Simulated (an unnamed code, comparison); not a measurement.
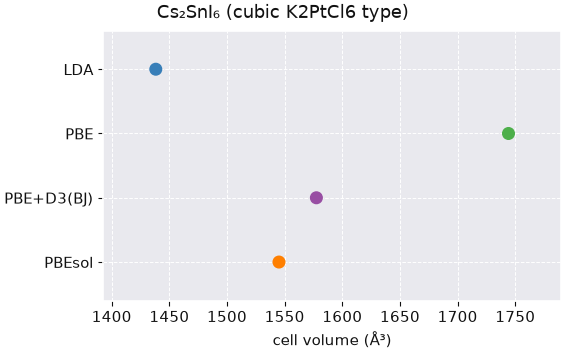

The plot gives the volume of the conventional cell of Cs₂SnI₆ (cubic K2PtCl6 type), space group Fm-3m (No. 225) by several levels of theory; the measured value is left out.

Method: density functional and related methods for the ideal system with static nuclei, beside a published experiment (unnamed code).

- measurement temperature: 300 K

The measurement: powder XRD, Le Bail fit; undoped, reactive sintering at 300 C in evacuated ampoule.

Settings: LDA: 420 eV, k mesh 6×6×6, own relaxed cell; PBE: 420 eV, k mesh 6×6×6, own relaxed cell; PBE+D3(BJ): 420 eV, k mesh 6×6×6, own relaxed cell; PBEsol: 420 eV, k mesh 6×6×6, own relaxed cell.

**Where does the measured value lie?**

The measured value is 1577.75 ± 0.11 Å³. Nearest: PBE+D3(BJ). From nearest to farthest: PBE+D3(BJ) 1577 (under 0.05 % off); PBEsol 1545 (−2.1 %); LDA 1438 (−8.8 %); PBE 1744 (+11 %) (values in Å³). The measurement lies within the span of the levels: LDA falls short and PBE overshoots, the usual pattern of over- and underbinding; PBE lacks the dispersion attraction, which the corrected levels supply.

Keep in mind: about the measurement: room-temperature value; second undoped sample (RS series) in the same paper gives 1579.45 Å^3; about the measurement and the calculation: same conventional cubic cell volume; measured at 300 K, computed with static nuclei.

Notes kept with the whole set of runs made for this paper; some concern runs or levels that aren't shown here:
- Cells, moduli and phonons were computed without spin-orbit coupling.

Wall times with 9 atoms in the input, where recorded: PBE single point, 9 s; PBE cell relaxation (2 runs), 49 s to 2.1 min each; PBEsol cell relaxation, 2.5 min; LDA cell relaxation, 2.6 min; PBE+D3(BJ) cell relaxation, 3.2 min. They ran on 4 threads of AMD EPYC (Zen 3). Each time covers all that its run computed. The hosts were shared, so the times are rough. The unnamed code was a development build.
